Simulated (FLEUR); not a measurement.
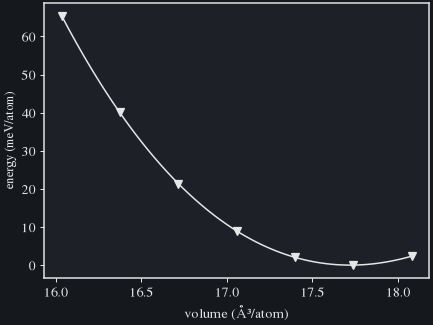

Figure. Energy against volume for TiSe, space group P6_3/mmc (No. 194).

A third-order Birch–Murnaghan fit gives V0 = 17.72 Å³/atom, B0 = 107 GPa and B′ = 4.9. The energy is 65.45 meV/atom at volume 16.03 Å³/atom and 2.36 meV/atom at 18.08 Å³/atom; the lowest computed point is at volume 17.74 Å³/atom (−0.01 meV/atom).

How it was computed, with FLEUR MaX-R8.1 (later development tree): all-electron LAPW DFT, no spin polarisation; energies at scaled volumes of the given cell, shape and fractions fixed, counted from the fit's minimum, third-order Birch-Murnaghan fit. Level: PBE.

- k mesh: 9×9×5
- occupations: Fermi–Dirac
- smearing width: 0.05 eV
- potentials: all electron
- program settings: basis FLAPW, kmax 3.93 1/bohr

Starting cell:
```
Se Ti
1.0
     3.55900    0.00000    0.00000
    -1.77950    3.08218    0.00000
     0.00000    0.00000    6.22000
Se Ti
2 2
Cartesian
  1.7795 1.0274 4.6650
  0.0000 2.0548 1.5550
  0.0000 0.0000 3.1100
  0.0000 0.0000 0.0000
```

Keep in mind: shape and atomic fractions are frozen while scaling, which makes layered, chain and framework solids too stiff.
